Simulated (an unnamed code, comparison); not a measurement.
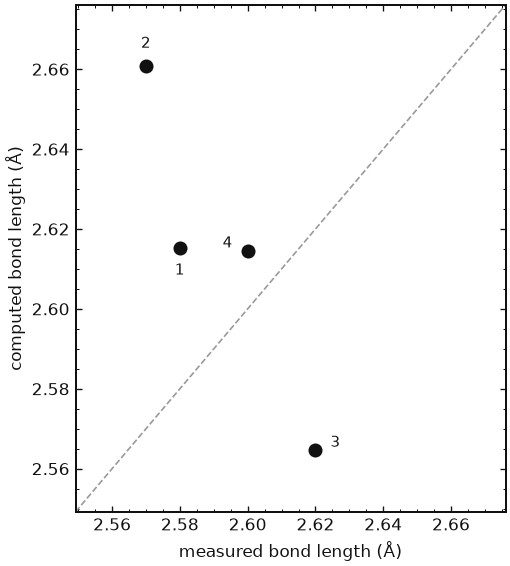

The plot gives the computed comparison of calculated and measured values of the bond length for AgIn₅Se₈ (tetragonal P-42m), space group P-42m (No. 111). The dashed line marks perfect agreement. Points: 1 = Ag-Se2(n) no.4; 2 = In(m)-Se1(n) no.3; 3 = In(m)-Se2(n) no.2; 4 = In(d)-Se1(n) no.1.

Computed with the unnamed code: density functional and related methods for the ideal system with static nuclei, beside a published experiment.

```
                setting   value
measurement temperature   293 K
                 method  PBEsol
            wave cutoff  420 eV
                 k mesh   6x6x4
```

The measurement: single-crystal XRD; bulk crystal.

How well does the calculation follow the measurement?

The mean deviation, computed less measured, is 0.021 Å and the mean absolute deviation 0.049 Å.

Which value is missed most?

The largest miss is that of In(m)-Se1(n) no.3: 2.661 computed against 2.570 Å measured.

Caveats: about the measurement of In(m)-Se1(n) no.3: U33 of Se2 was fixed to stabilize the structure refinement; same bond by connectivity: the paper's Se2 is bound to In2, not Ag, and is Se1 in the computed labels; about the measurement of In(d)-Se1(n) no.1: U33 of Se2 was fixed to stabilize the structure refinement; same bond: In2 is In on site d with four equal Se neighbours, labelled Se1 in the computation.

Notes kept with the whole set of runs made for this paper; some concern runs or levels that aren't shown here:
- Plain PBE (with or without D3, U or spin-orbit coupling) is not among the levels shown.
- r2SCAN is not among the levels shown.

Cost: 6 of the runs behind this (unnamed code; inputs of 14 atoms) took 7 s to 2.6 min of wall time each (median 43 s), on 8 threads of AMD EPYC (Zen 3) or Arm Neoverse V1. Of these: PBEsol single point, 11 s; PBEsol cell relaxation (2 runs), 51 s to 2.6 min each. Launch command: `dft run input.yaml --threads 8 --pin off --max-ram 22528MiB --backend cpu --events-out ev --progress --plain --runs-dir out`. The times give a sense of scale, and aren't a controlled comparison. The hosts were shared with other jobs. The unnamed code was a development build.
